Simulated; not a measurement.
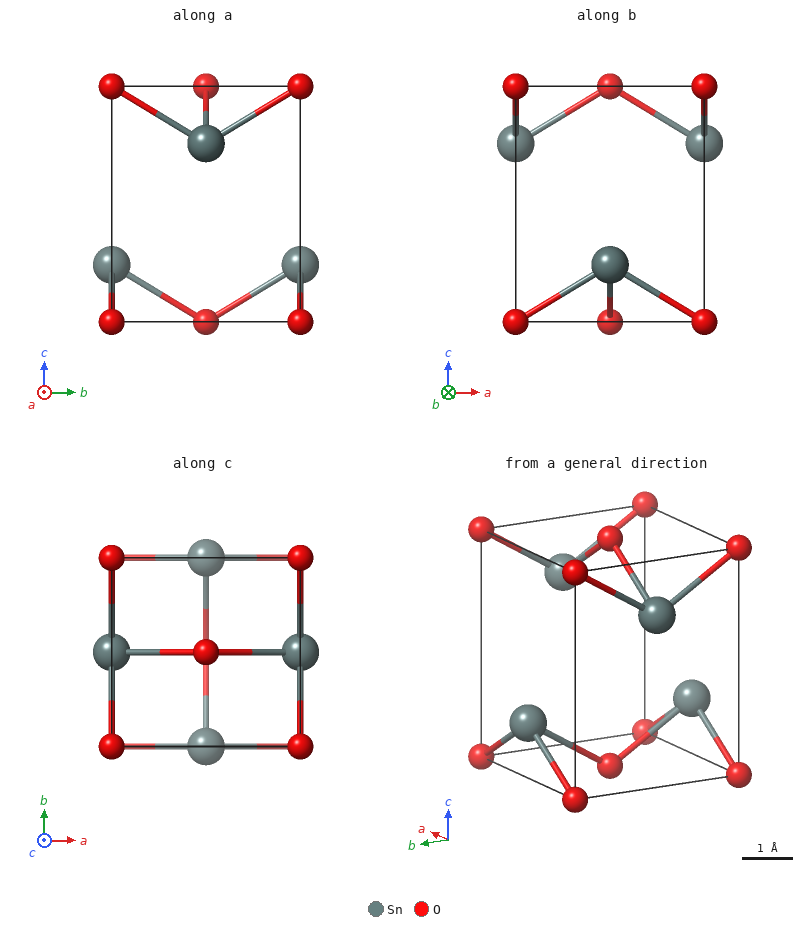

View along the a axis, along the b axis, along the c axis and from a general direction, drawn as a ball-and-stick model. Thin lines show the conventional unit cell, with boundary atoms drawn in all their periodic places.

Cell: a = 3.842 Å, b = 3.842 Å, c = 4.796 Å, α = 90.00°, β = 90.00°, γ = 90.00°.

> What is the formula unit?

SnO. The cell holds 2 Sn, 2 O, counting shared atoms by their share.

> What is the Hermann-Mauguin symbol of the space group?

P4/nmm (No. 129), with Sn on 2c and O on 2a.

> Describe the bonded network.

The bonds build SnO layers parallel to (001).

The initial geometry was a structure listed in the Materials Project. Earlier steps of the study, as a rule a relaxation of our own, may have changed the cell and positions, so they can lie some per cent off the listed ones. It was set up as input for a calculation with the program.

The run behind this (8 atoms in its input) was stopped at its time limit after 21 min of wall time on 2 threads of AMD EPYC (Zen 3), with a peak memory of 0.95 GiB. The host was shared with other jobs. The program was a development build.
